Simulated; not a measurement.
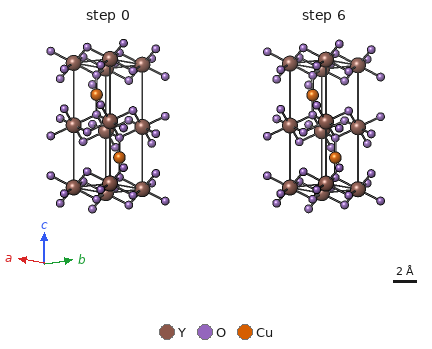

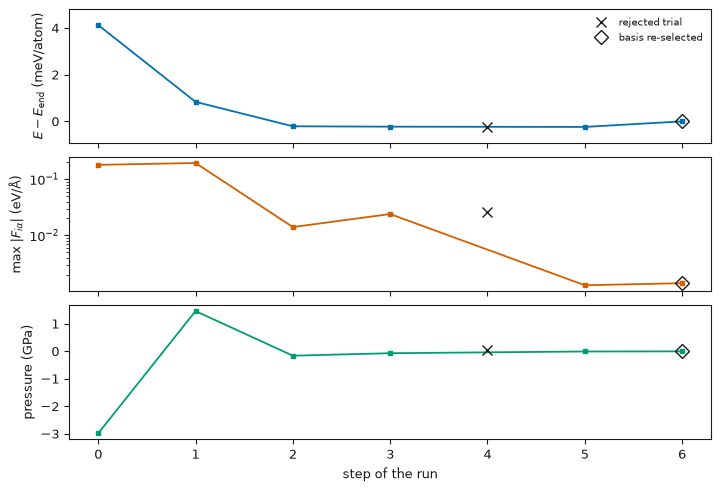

First and last geometry of a relaxation of solid YCuO2 (set up in P6_3/mmc), with the history of the run. A ball-and-stick model of the cell of the calculation, seen from a free direction.

Theory: DFT, PAW plane waves, r2SCAN (with Hubbard U).

The input:
```yaml
crystal:
  lattice:
    - [3.56120985, 0.0, 0.0]
    - [-1.78060493, 3.08409408, 0.0]
    - [0.0, 0.0, 11.47553507]
  atoms:
    - { symbol: "Y", position: [0.0, 0.0, 0.0] }
    - { symbol: "Y", position: [0.0, 0.0, 0.5] }
    - { symbol: O, position: [0.3333, 0.6667, 0.0905] }
    - { symbol: O, position: [0.6666, 0.3333, 0.5905] }
    - { symbol: O, position: [0.3333, 0.6667, 0.4095] }
    - { symbol: O, position: [0.6667, 0.3334, 0.9095] }
    - { symbol: Cu, position: [0.3333, 0.6667, 0.25] }
    - { symbol: Cu, position: [0.6666, 0.3333, 0.75] }
kpoints:
  mp_grid: { grid: [6, 6, 2], shift: [0, 0, 0] }
magnetization:
  spin_polarized: true
scf:
  occupations: { method: fermi_dirac }
hamiltonian:
  pseudopotentials: { kind: paw }
  xc: r2scan
  hubbard:
    projectors: all-electron-ortho-atomic
    sites: [{ species: Cu, l: d, u_eff: 3.18 }]
basis:
  ecutwfc: 500
output:
  forces: true
  stress: true
  eigenvalues: true
relax:
  max_steps: 40
  cell: {}
```

Run as
```bash
dft run input.yaml --threads 1 --pin off --max-ram 2560MiB --backend cpu --events-out ev --progress --plain --runs-dir out
```

Read the history and describe the run.

Answer. It converged. After 4 accepted moves (6 points after the start) the energy has fallen by 4.1 meV per atom. Largest force component: 0.18 eV/Å at the start, 0.0014 eV/Å at the end. The pressure goes from −2.98 to 0.00 GPa. The line search rejected the trial step at point 4 of the run, counted from 0. At 1 point the geometry stayed and the basis and grid were re-selected for the new cell (energy shift of 0.2 meV per atom at most each time). No atom moves by more than 0.005 Å relative to the cell. The volume changes by −2.5 %, with a = b 3.561 → 3.524 Å (−1.0 %), c 11.476 → 11.422 Å (−0.5 %). Some distances before and after: Y1–Y1 3.561 → 3.524 Å, Y1–O3 2.304 → 2.280 Å, O3–Cu7 1.830 → 1.826 Å. The space group stays P6_3/mmc (No. 194). Cost: 3.5 min on 1 thread of Intel(R) Xeon(R) 6975P-C (Granite Rapids) (shared host), peak memory 1.2 GiB.
